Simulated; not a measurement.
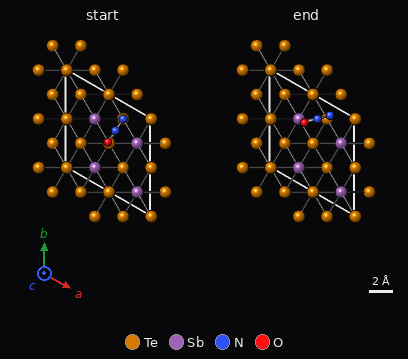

The structure of a slab of composition Sb₈Te₁₂N₂O (cut from the R-3m phase) before (left) and after (right) a constrained relaxation, at one scale.

A ball-and-stick model of the cell of the calculation, outlined in the plane, without the vacuum (origin shifted), seen along the c axis.

Case: 1 N2O a cell, flat, over a hollow Te-Te-Te site. The slab is the (0 0 1) face of Sb2Te3 with N2O on it. 8 atoms are held fixed.

Theory: DFT PBE+D3(BJ), scalar-relativistic, plane waves, PAW.

The input:
```yaml
crystal:
  lattice:
    - [8.5462928817, 0.0, 0.0]
    - [-4.2731464408, 7.4013067437, 0.0]
    - [0.0, 0.0, 25.3550854915]
  atoms:
    - { symbol: Te, position: [0.5, 0.5, 0.3155185575] }
    - { symbol: Te, position: [0.5, 0.0, 0.3155185575] }
    - { symbol: Te, position: [0.0, 0.5, 0.3155185575] }
    - { symbol: Te, position: [0.0, 0.0, 0.3155185575] }
    - { symbol: Sb, position: [0.6666666667, 0.3333333333, 0.3831921653] }
    - { symbol: Sb, position: [0.6666666667, 0.8333333333, 0.3831921653] }
    - { symbol: Sb, position: [0.1666666667, 0.3333333333, 0.3831921653] }
    - { symbol: Sb, position: [0.1666666667, 0.8333333333, 0.3831921653] }
    - { symbol: Te, position: [0.3333333333, 0.1666666667, 0.4604482944] }
    - { symbol: Te, position: [0.3333333333, 0.6666666667, 0.4604482944] }
    - { symbol: Te, position: [0.8333333333, 0.1666666667, 0.4604482944] }
    - { symbol: Te, position: [0.8333333333, 0.6666666667, 0.4604482944] }
    - { symbol: Sb, position: [0.5, 0.5, 0.5379261604] }
    - { symbol: Sb, position: [0.5, 0.0, 0.5379261604] }
    - { symbol: Sb, position: [0.0, 0.5, 0.5379261604] }
    - { symbol: Sb, position: [0.0, 0.0, 0.5379261604] }
    - { symbol: Te, position: [0.6666666667, 0.3333333333, 0.6044467711] }
    - { symbol: Te, position: [0.6666666667, 0.8333333333, 0.6044467711] }
    - { symbol: Te, position: [0.1666666667, 0.3333333333, 0.6044467711] }
    - { symbol: Te, position: [0.1666666667, 0.8333333333, 0.6044467711] }
    - { symbol: "N", position: [0.8333333333, 0.1666666667, 0.7065959041] }
    - { symbol: "N", position: [0.7414559438, 0.0008138303, 0.7065959041] }
    - { symbol: O, position: [0.6512214155, -0.162084814, 0.7065959041] }
basis:
  ecutwfc: 420
kpoints:
  mp_grid: { grid: [2, 2, 1] }
hamiltonian:
  xc: pbe
  dispersion: d3bj
scf:
  occupations: { method: gaussian, width: 0.05 }
output:
  forces: true
  eigenvalues: true
  write_density: true
  write_potential: true
  elf: true
  volumetric_format: npy
relax:
  adjacent_minimum: "off"
  f_tol: 0.04
  max_steps: 100
  constraints: [{ sites: [0, 1, 2, 3, 4, 5, 6, 7] }]
efield:
  axis: 3
  dipole_correction: true
  ramp_width: 0.04
```

Run as
```bash
dft run input.yaml --threads 4 --pin off --max-ram 12288MiB --backend cpu --events-out ev --progress --plain --runs-dir out
```

### Summarise the run.

After 26 accepted moves (31 points after the start) the energy has fallen by 1.086 eV per cell of the calculation. The largest force component left free by the constraints goes from 7.3 to 0.03 eV/Å. The line search rejected the trial steps at points 18, 29 of the run, counted from 0. 3 steps only repeated the SCF at the same geometry. The forces were under the threshold at step 7 (counted from 0), but the run went on from there. O23 moves most: 1.94 Å at 71° to the normal (+c side). Largest moves by element: O 1.94 Å, N 1.20 Å, Sb 0.02 Å, Te 0.01 Å. The cell stays as it was. Near-neighbour distances that change, for instance: Te18–O23 2.595 → 3.795 Å, Te18–N22 2.872 → 3.870 Å, N21–N22 1.230 → 1.137 Å, N22–O23 1.208 → 1.189 Å.

Cost: the PBE+D3(BJ) relaxation behind this (23 atoms in its input) needed 32 min on 4 threads of Intel Xeon at 2.5 GHz (Skylake/Cascade Lake), with a peak memory of 5.5 GiB. The host was shared, and the program was a development build.
